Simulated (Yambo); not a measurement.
# CSO (R3m) in Yambo: a series of runs

One crystal, CSO, is run at these levels: PBEsol; tasks: optical spectrum.

All numbers are computed with Yambo 5.3.0; they aren't measurements. Logs are shortened: lines on timing, memory, paths and dates and some standing lists are left out, and cuts for length are marked.

## Step 1: Starting point

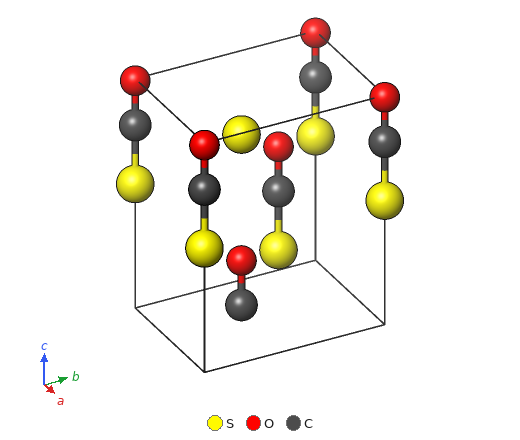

The structure, seen slightly off an axis (sulfur yellow, oxygen red, carbon dark grey).

The cell comes from a database or a generator and needn't be the stable form of this composition.

## Step 2: Optical spectrum, PBEsol

optics0.in reads:

```
optics
chi
Chimod= "IP"
% BndsRnXd
 1 | 23 |
%
% LongDrXd
 1 | 1 | 1 |
%
% QpntsRXd
 1 | 1 |
%
% EnRngeXd
 0 | 30 | eV
%
% DmRngeXd
 0.3 | 0.3 | eV
%
ETStpsXd= 150
```

scf.in reads:

```
&CONTROL
  calculation = 'scf'
  prefix = 'pwscf'
  outdir = './tmp'
  pseudo_dir = './pseudo'
/
&SYSTEM
  ibrav = 0
  nat = 3
  ntyp = 3
  ecutwfc = 84
  nbnd = 14
  occupations = 'smearing'
  smearing = 'fd'
  degauss = 0.00367493
  force_symmorphic = .true.
/
&ELECTRONS
  conv_thr = 6d-10
  electron_maxstep = 120
  mixing_beta = 0.5
/
ATOMIC_SPECIES
S     32.0600 S.upf
O     15.9990 O.upf
C     12.0110 C.upf
CELL_PARAMETERS angstrom
   3.2939890256    1.9017854506    2.0235195782
  -3.2939890256    1.9017854506    2.0235195782
   0.0000000000   -3.8035709013    2.0235195782
ATOMIC_POSITIONS crystal
S      0.5410040000    0.5410040000    0.5410040000
O      0.9914930000    0.9914930000    0.9914930000
C      0.7977030000    0.7977030000    0.7977030000
K_POINTS automatic
8 8 8 0 0 0
```

nscf.in reads:

```
&CONTROL
  calculation = 'nscf'
  prefix = 'pwscf'
  outdir = './tmp'
  pseudo_dir = './pseudo'
/
&SYSTEM
  ibrav = 0
  nat = 3
  ntyp = 3
  ecutwfc = 84
  nbnd = 28
  occupations = 'fixed'
  force_symmorphic = .true.
/
&ELECTRONS
  conv_thr = 1d-08
  diago_full_acc = .true.
  diago_thr_init = 1d-06
/
ATOMIC_SPECIES
S     32.0600 S.upf
O     15.9990 O.upf
C     12.0110 C.upf
CELL_PARAMETERS angstrom
   3.2939890256    1.9017854506    2.0235195782
  -3.2939890256    1.9017854506    2.0235195782
   0.0000000000   -3.8035709013    2.0235195782
ATOMIC_POSITIONS crystal
S      0.5410040000    0.5410040000    0.5410040000
O      0.9914930000    0.9914930000    0.9914930000
C      0.7977030000    0.7977030000    0.7977030000
K_POINTS automatic
8 8 8 0 0 0
```

Potentials or basis: PseudoDojo 0.4.1 SR PBEsol standard.

Command:

```sh
OMP_NUM_THREADS=1 pw.x -in scf.in > scf.out
OMP_NUM_THREADS=1 pw.x -in nscf.in > nscf.out
cd tmp/pwscf.save; p2y; mv SAVE ../..; cd ../..
OMP_NUM_THREADS=1 yambo
OMP_NUM_THREADS=1 yambo -F optics0.in -J optics0 -C optics0_out
```

Yambo's report:

```text
[... sections 02.01 to 02.04 as in the set-up run ...]

  [02.05] Energies & Occupations
  ==============================

  [X] === General ===
  [X] Electronic Temperature                        :  0.000000  0.000000 [eV K]
  [X] Bosonic    Temperature                        :  0.000000  0.000000 [eV K]
  [X] Finite Temperature mode                       : no
  [X] El. density                                   :  0.21037E+24 [cm-3]
  [X] Fermi Level                                   : -1.762784 [eV]

  [X] === Gaps and Widths ===
  [X] Conduction Band Min                           :  4.892765 [eV]
  [X] Valence Band Max                              :  0.000000 [eV]
  [X] Filled Bands                                  :   8
  [X] Empty Bands                                   :   9  28
  [X] Direct Gap                                    :  5.030119 [eV]
  [X] Direct Gap localized at k                     :  12
  [X] Indirect Gap                                  :  4.892765 [eV]
  [X] Indirect Gap between kpts                     :   5  12
  [X] Last valence band width                       :  0.483858 [eV]
  [X] 1st conduction band width                     :  0.789858 [eV]

 [03] Transferred momenta grid and indexing
 ==========================================

 IBZ Q-points                                      :   65
 BZ  Q-points                                      :   512

 K/Q-points units:
 rlu = crystal or reduced units; cc = cartesian coordinates; iku = interal k-units

 Q [ 1]         [rlu]:  0.000000  0.000000  0.000000
 Q [ 2]         [rlu]: -0.49445E-17 -0.49445E-17  0.12500
 Q [ 3]         [rlu]: -0.98889E-17 -0.98889E-17  0.25000
 Q [ 4]         [rlu]:  0.36753E-16  0.36753E-16  0.37500
 Q [ 5]         [rlu]:  0.19778E-16  0.19778E-16 -0.50000
 Q [ 6]         [rlu]: -0.21045E-16  0.12500      0.12500
 Q [ 7]         [rlu]:  0.34639E-16  0.12500      0.25000
 Q [ 8]         [rlu]: -0.75581E-16  0.12500      0.37500
 Q [ 9]         [rlu]:  0.47414E-16  0.12500     -0.50000
 Q [10]         [rlu]:  0.18639E-16  0.12500     -0.37500
 Q [11]         [rlu]:  0.51403E-16  0.12500     -0.25000
 Q [12]         [rlu]: -0.20088E-17  0.12500     -0.12500
 Q [13]         [rlu]: -0.36061E-16  0.25000      0.25000
 Q [14]         [rlu]:  0.10581E-16  0.25000      0.37500
 Q [15]         [rlu]:  0.10281E-15  0.25000     -0.50000
[... 33 lines left out ...]
 Q [49]         [rlu]:  0.250000  0.250000 -0.500000
 Q [50]         [rlu]:  0.250000  0.250000 -0.375000

 Remaining 15 points informations can be written running with -fatlog

 [04] Dipoles
 ============

  [04.01] Setup: observables and procedures
  =========================================

  [WF-Oscillators/G space/Transverse up loader] Normalization (few states)  min/max  :  0.19161E-16   1.0000

  [WR./optics0//ndb.dipoles]------------------------------------------------------
   Brillouin Zone Q/K grids (IBZ/BZ)                :    65   512    65   512
   RL vectors                                       :   8455 [WF]
   Fragmentation                                    : yes
   Electronic Temperature                           :  0.000000 [K]
   Bosonic    Temperature                           :  0.000000 [K]
   DIP band range                                   :   1  23
   DIP band range limits                            :   8   9
   DIP e/h energy range                             : -1.000000 -1.000000 [eV]
   RL vectors in the sum                            :   8455
   [r,Vnl] included                                 : yes
   Bands ordered                                    : yes
   Direct v evaluation                              : no
   Approach used                                    : G-space v
   Dipoles computed                                 : R V P [G-space]
   Wavefunctions                                    : Perdew, Burke & Ernzerhof SOL(X)+Perdew, Burke & Ernzerhof SOL(C)

  [WARNING] [r,Vnl^pseudo] included in position and velocity dipoles.

  [WARNING] In case H contains other non local terms, these are neglected

 [05] Optics
 ===========

 [X-CG] R(p) Tot o/o(of R):    6875   61440     100
```

Run time: 2.2 min. Hardware: 1 thread of Intel Xeon Platinum 8488C (Sapphire Rapids), shared host; peak memory 0.29 GiB.

Results:

- Band gap on the k mesh, mean-field start: 4.89 eV, indirect (least direct gap 5.03 eV)
- Absorption peak: 5.23 eV
- Electronic dielectric constant along the field: 2.95

Dielectric function (along the field direction of the input):
| energy (eV) | real part | imaginary part |
| --- | --- | --- |
| 0.40 | 2.96 | 0.09 |
| 0.81 | 2.98 | 0.09 |
| 1.21 | 3.02 | 0.10 |
| 1.81 | 3.11 | 0.11 |
| 2.21 | 3.21 | 0.13 |
| 2.82 | 3.42 | 0.18 |
| 3.22 | 3.63 | 0.23 |
| 3.83 | 4.16 | 0.42 |
| 4.23 | 4.78 | 0.74 |
| 4.83 | 6.42 | 3.03 |
| 5.23 | 3.65 | 6.71 |
| 5.84 | -0.68 | 3.88 |
| 6.24 | -0.51 | 1.73 |
| 6.85 | 0.76 | 0.79 |
| 7.25 | 1.25 | 0.78 |
| 7.85 | 1.63 | 0.77 |
| 8.26 | 2.03 | 0.83 |
| 8.86 | 2.27 | 1.55 |
| 9.26 | 1.96 | 1.89 |
| 9.87 | 1.60 | 1.95 |
| 10.27 | 1.47 | 1.86 |
| 10.87 | 1.76 | 2.03 |
| 11.28 | 1.43 | 3.01 |
| 11.88 | -0.11 | 2.17 |
| 12.28 | 0.20 | 1.67 |
| 12.89 | 0.01 | 1.73 |
| 13.29 | -0.21 | 1.30 |
| 13.89 | 0.04 | 0.94 |
| 14.30 | 0.18 | 0.94 |
| 14.90 | 0.04 | 0.83 |
| 15.30 | 0.10 | 0.64 |
| 15.91 | 0.25 | 0.53 |
| 16.31 | 0.35 | 0.47 |
| 16.91 | 0.38 | 0.50 |
| 17.32 | 0.42 | 0.45 |
| 17.92 | 0.44 | 0.45 |
| 18.32 | 0.46 | 0.41 |
| 18.93 | 0.49 | 0.40 |
| 19.33 | 0.51 | 0.38 |
| 19.93 | 0.53 | 0.34 |

Energy-loss function:
| energy (eV) | loss |
| --- | --- |
| 0.0 | 0.010 |
| 1.2 | 0.010 |
| 2.6 | 0.014 |
| 3.8 | 0.024 |
| 5.2 | 0.115 |
| 6.4 | 0.846 |
| 7.9 | 0.238 |
| 9.1 | 0.228 |
| 10.5 | 0.326 |
| 11.7 | 0.370 |
| 13.1 | 0.626 |
| 14.3 | 1.024 |
| 15.7 | 1.582 |
| 16.9 | 1.277 |
| 18.3 | 1.068 |
| 19.5 | 0.945 |
| 20.9 | 0.808 |
| 22.1 | 1.143 |
| 23.6 | 0.689 |
| 24.8 | 0.274 |
| 26.2 | 0.107 |
| 27.4 | 0.057 |
| 28.8 | 0.049 |
| 30.0 | 0.043 |

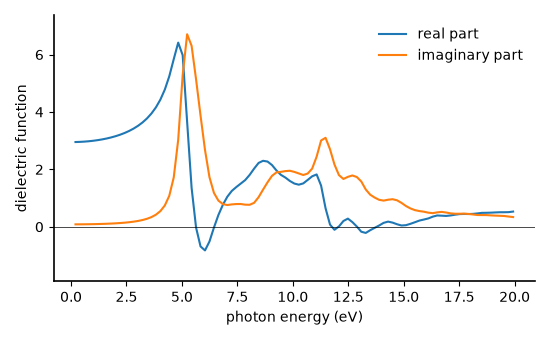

The dielectric function.

Caveat: independent-particle spectra lack excitons. A hybrid or GW would open this gap; PBEsol tends to underestimate it.

## Step 3: Optical spectrum, PBEsol

optics1.in reads:

```
optics
chi
Chimod= "HARTREE"
% BndsRnXd
 1 | 23 |
%
NGsBlkXd= 4 Ry
% LongDrXd
 1 | 1 | 1 |
%
% QpntsRXd
 1 | 1 |
%
% EnRngeXd
 0 | 10 | eV
%
% DmRngeXd
 0.3 | 0.3 | eV
%
ETStpsXd= 150
```

scf.in is that of step 2.

nscf.in is that of step 2.

Potentials or basis: PseudoDojo 0.4.1 SR PBEsol standard.

Command:

```sh
OMP_NUM_THREADS=1 pw.x -in scf.in > scf.out
OMP_NUM_THREADS=1 pw.x -in nscf.in > nscf.out
cd tmp/pwscf.save; p2y; mv SAVE ../..; cd ../..
OMP_NUM_THREADS=1 yambo
OMP_NUM_THREADS=1 yambo -F optics1.in -J optics1 -C optics1_out
```

Yambo's report:

```text
[... sections 02.01 to 02.04 as in the set-up run ...]

  [02.05] Energies & Occupations
  ==============================

  [X] === General ===
  [X] Electronic Temperature                        :  0.000000  0.000000 [eV K]
  [X] Bosonic    Temperature                        :  0.000000  0.000000 [eV K]
  [X] Finite Temperature mode                       : no
  [X] El. density                                   :  0.21037E+24 [cm-3]
  [X] Fermi Level                                   : -1.762784 [eV]

  [X] === Gaps and Widths ===
  [X] Conduction Band Min                           :  4.892765 [eV]
  [X] Valence Band Max                              :  0.000000 [eV]
  [X] Filled Bands                                  :   8
  [X] Empty Bands                                   :   9  28
  [X] Direct Gap                                    :  5.030119 [eV]
  [X] Direct Gap localized at k                     :  12
  [X] Indirect Gap                                  :  4.892765 [eV]
  [X] Indirect Gap between kpts                     :   5  12
  [X] Last valence band width                       :  0.483858 [eV]
  [X] 1st conduction band width                     :  0.789858 [eV]

 [03] Transferred momenta grid and indexing
 ==========================================

 IBZ Q-points                                      :   65
 BZ  Q-points                                      :   512

 K/Q-points units:
 rlu = crystal or reduced units; cc = cartesian coordinates; iku = interal k-units

 Q [ 1]         [rlu]:  0.000000  0.000000  0.000000
 Q [ 2]         [rlu]: -0.49445E-17 -0.49445E-17  0.12500
 Q [ 3]         [rlu]: -0.98889E-17 -0.98889E-17  0.25000
 Q [ 4]         [rlu]:  0.36753E-16  0.36753E-16  0.37500
 Q [ 5]         [rlu]:  0.19778E-16  0.19778E-16 -0.50000
 Q [ 6]         [rlu]: -0.21045E-16  0.12500      0.12500
 Q [ 7]         [rlu]:  0.34639E-16  0.12500      0.25000
 Q [ 8]         [rlu]: -0.75581E-16  0.12500      0.37500
 Q [ 9]         [rlu]:  0.47414E-16  0.12500     -0.50000
 Q [10]         [rlu]:  0.18639E-16  0.12500     -0.37500
 Q [11]         [rlu]:  0.51403E-16  0.12500     -0.25000
 Q [12]         [rlu]: -0.20088E-17  0.12500     -0.12500
 Q [13]         [rlu]: -0.36061E-16  0.25000      0.25000
 Q [14]         [rlu]:  0.10581E-16  0.25000      0.37500
 Q [15]         [rlu]:  0.10281E-15  0.25000     -0.50000
 Q [16]         [rlu]:  0.70598E-17  0.25000     -0.37500
 Q [17]         [rlu]: -0.40176E-17  0.25000     -0.25000
 Q [18]         [rlu]:  0.41231E-16  0.37500      0.37500
 Q [19]         [rlu]:  0.59861E-16  0.37500     -0.50000
 Q [20]         [rlu]:  0.59438E-16  0.37500     -0.37500
 Q [21]         [rlu]:  0.10860E-15  0.50000     -0.50000
 Q [22]         [rlu]:  0.125000  0.125000  0.125000
 Q [23]         [rlu]:  0.125000  0.125000  0.250000
 Q [24]         [rlu]:  0.125000  0.125000  0.375000
 Q [25]         [rlu]:  0.125000  0.125000 -0.500000
 Q [26]         [rlu]:  0.125000  0.125000 -0.375000
 Q [27]         [rlu]:  0.125000  0.125000 -0.250000
 Q [28]         [rlu]:  0.125000  0.125000 -0.125000
 Q [29]         [rlu]:  0.125000  0.250000  0.250000
 Q [30]         [rlu]:  0.125000  0.250000  0.375000
 Q [31]         [rlu]:  0.125000  0.250000 -0.500000
 Q [32]         [rlu]:  0.125000  0.250000 -0.375000
 Q [33]         [rlu]:  0.125000  0.250000 -0.250000
 Q [34]         [rlu]:  0.125000  0.250000 -0.125000
 Q [35]         [rlu]:  0.125000  0.375000  0.375000
 Q [36]         [rlu]:  0.125000  0.375000 -0.500000
 Q [37]         [rlu]:  0.125000  0.375000 -0.375000
 Q [38]         [rlu]:  0.125000  0.375000 -0.250000
 Q [39]         [rlu]:  0.125000  0.375000 -0.125000
 Q [40]         [rlu]:  0.125000  0.500000 -0.500000
 Q [41]         [rlu]:  0.125000  0.500000 -0.375000
 Q [42]         [rlu]:  0.125000  0.500000 -0.250000
 Q [43]         [rlu]:  0.125000 -0.500000 -0.125000
 Q [44]         [rlu]:  0.125000 -0.375000 -0.375000
 Q [45]         [rlu]:  0.125000 -0.375000 -0.250000
 Q [46]         [rlu]:  0.125000 -0.250000 -0.250000
 Q [47]         [rlu]:  0.250000  0.250000  0.250000
 Q [48]         [rlu]:  0.250000  0.250000  0.375000
 Q [49]         [rlu]:  0.250000  0.250000 -0.500000
 Q [50]         [rlu]:  0.250000  0.250000 -0.375000

 Remaining 15 points informations can be written running with -fatlog

 [04] Dipoles
 ============

  [04.01] Setup: observables and procedures
  =========================================

  [WF-Oscillators/G space/Transverse up loader] Normalization (few states)  min/max  :  0.19161E-16   1.0000

  [WR./optics1//ndb.dipoles]------------------------------------------------------
   Brillouin Zone Q/K grids (IBZ/BZ)                :    65   512    65   512
   RL vectors                                       :   8455 [WF]
   Fragmentation                                    : yes
   Electronic Temperature                           :  0.000000 [K]
   Bosonic    Temperature                           :  0.000000 [K]
   DIP band range                                   :   1  23
   DIP band range limits                            :   8   9
   DIP e/h energy range                             : -1.000000 -1.000000 [eV]
   RL vectors in the sum                            :   8455
   [r,Vnl] included                                 : yes
   Bands ordered                                    : yes
   Direct v evaluation                              : no
   Approach used                                    : G-space v
   Dipoles computed                                 : R V P [G-space]
   Wavefunctions                                    : Perdew, Burke & Ernzerhof SOL(X)+Perdew, Burke & Ernzerhof SOL(C)

  [WARNING] [r,Vnl^pseudo] included in position and velocity dipoles.

  [WARNING] In case H contains other non local terms, these are neglected

 [05] Optics
 ===========

 [X-CG] R(p) Tot o/o(of R):    6875   61440     100
```

It took 2.7 min on 1 thread of Intel Xeon Platinum 8488C (Sapphire Rapids), shared host; peak memory 0.67 GiB.

Results:

```yaml
Band_gap_on_the_k_mesh_mean-field_start: 4.89 eV, indirect (least direct gap 5.03 eV)
Absorption_peak: 8.12 eV
Electronic_dielectric_constant_along_the_field: 2.01
Electronic_dielectric_constant_along_the_field_independent_particles: 2.95
```

Dielectric function (along the field direction of the input):
```csv
energy (eV),real part,imaginary part
0.27,2.01,0.02
0.74,2.02,0.03
1.28,2.03,0.03
1.74,2.05,0.03
2.28,2.07,0.03
2.82,2.11,0.04
3.29,2.16,0.05
3.83,2.23,0.06
4.36,2.35,0.10
4.83,2.51,0.23
5.37,2.41,0.53
5.84,2.31,0.45
6.38,2.51,0.40
6.91,2.82,0.67
7.38,2.93,1.17
7.92,2.65,2.14
8.46,1.07,1.71
8.93,1.33,1.14
9.46,1.37,0.95
10.00,1.57,0.84
```

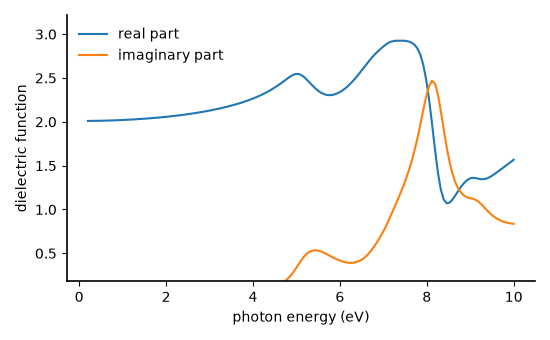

The dielectric function.

Caveat: these spectra lack excitons. A k mesh can miss the band edges.

[end of part 1 of 2]
